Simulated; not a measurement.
```
CELL_PARAMETERS angstrom
6.13400 0.00000 0.00000
-3.06700 5.31220 0.00000
0.00000 0.00000 4.81500
ATOMIC_POSITIONS crystal
Rb 0.33333 0.66667 0.69100
Rb 0.66667 0.33333 0.30900
Hf 0.00000 0.00000 0.00000
F 0.16700 0.83300 0.20600
F 0.16700 0.33400 0.20600
F 0.66600 0.83300 0.20600
F 0.83300 0.16700 0.79400
F 0.33400 0.16700 0.79400
F 0.83300 0.66600 0.79400
```

Space group P-3m1; not relaxed (largest force 0.7 eV/Å).

The calculation used DFT PBE, scalar-relativistic, plane waves, PAW.

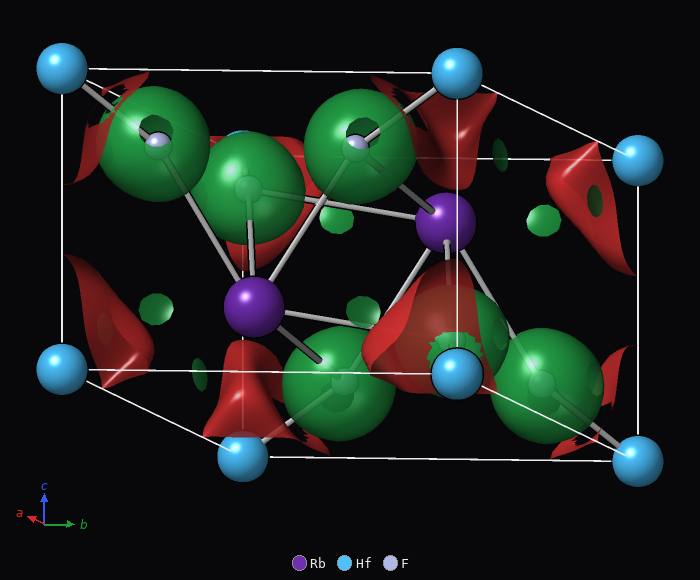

Rb2HfF6. Deformation density (self-consistent density less superposed neutral spherical atoms): green surfaces at +0.04 and red ones at −0.04 e/Å³, in the conventional cell seen at an oblique angle (the regions close to the nuclei are left out). Cores are masked to 1.0 Å (Rb), 1.0 Å (Hf) and 0.6 Å (F).

Core electrons are frozen (PAW), so the fields are smoothed inside the atomic spheres.

### Describe the bonding charge.

F–Hf (2.03 Å): Δρ is +0.04 e/Å³ at the midpoint (inside or at the edge of a masked core, so read it with care).
F–Rb (2.93 Å): Δρ is −0.009 e/Å³ at the midpoint, so little or no bond charge builds up halfway.
Over the whole cell, outside the masked cores, the largest gain lies at the edge of the masked core of F, and the largest loss lies at the edge of the masked core of Hf.
In all about 0.22 e an atom is rearranged against the free atoms.
Bader charges: Rb +0.91, Hf +2.79 and F −0.77 e.

The run behind this (9 atoms in its input) took 61 s of wall time on one thread of Arm Neoverse V2, with a peak memory of 0.51 GiB. Command: `dft run input.yaml --threads 1 --pin off --max-ram 3072MiB --backend cpu --events-out ev --progress --plain --runs-dir out`. The host was shared with other jobs. The program was a development build.
